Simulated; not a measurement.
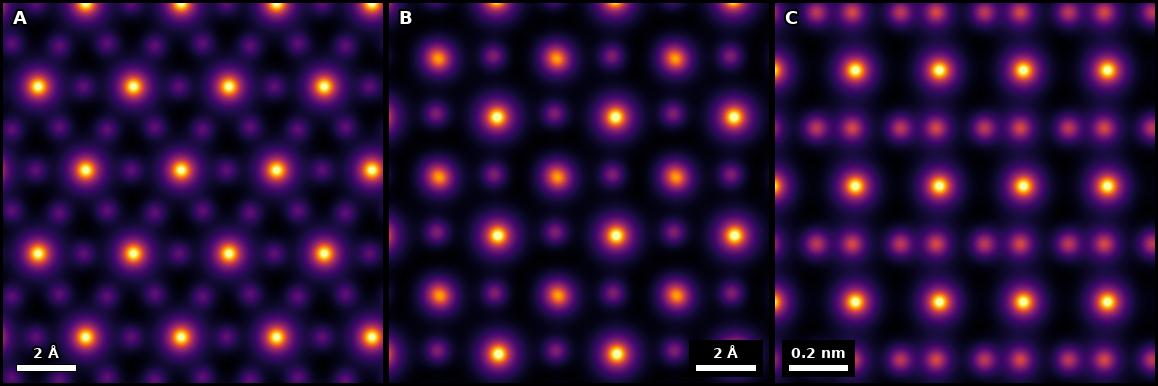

Three views of BaTiO$_{3}$ (Amm2, No. 38) along different zone axes. Computed as the sum of neutral-atom potentials (tabulated electron scattering factors, B = 0.8 Å²) projected along the beam and smoothed by 0.25 Å; brighter is more positive. The display is stretched by a gamma of 0.7; percentages refer to the linear signal. Atomic positions: the end point of a relaxation with DFT, PAW plane waves, r2scan.

```
Ba Ti O
1.0
     3.96343    0.00000    0.00000
     0.00000    5.71600    0.00000
     0.00000    0.00000    5.74858
Ba Ti O
2 2 6
Direct
  0.00000 0.50000 0.50959
  0.00000 0.00000 0.00959
  0.50000 0.50000 0.02516
  0.50000 0.00000 0.52516
  0.00000 0.50000 0.99152
  0.50000 0.25695 0.23829
  0.50000 0.74305 0.23829
  0.00000 0.00000 0.49152
  0.50000 0.75695 0.73829
  0.50000 0.24305 0.73829
```

Q: Match the panels to the zone axes [010], [100] and [101].

A is [101]: projected cell 3.26 × 3.29 Å, 120°. B is [100]: projected cell 4.05 × 4.05 Å, 90°. C is [010]: projected cell 2.87 × 3.96 Å, 90°.

Timing: the run behind this (5 atoms in its input) took 2.5 min of wall time on 2 threads of Arm Neoverse V1. Launch command: `dft run input.yaml --threads 2 --pin off --max-ram 3584MiB --backend cpu --events-out ev --progress --plain --runs-dir out`. The host was shared, and the program was a development build.
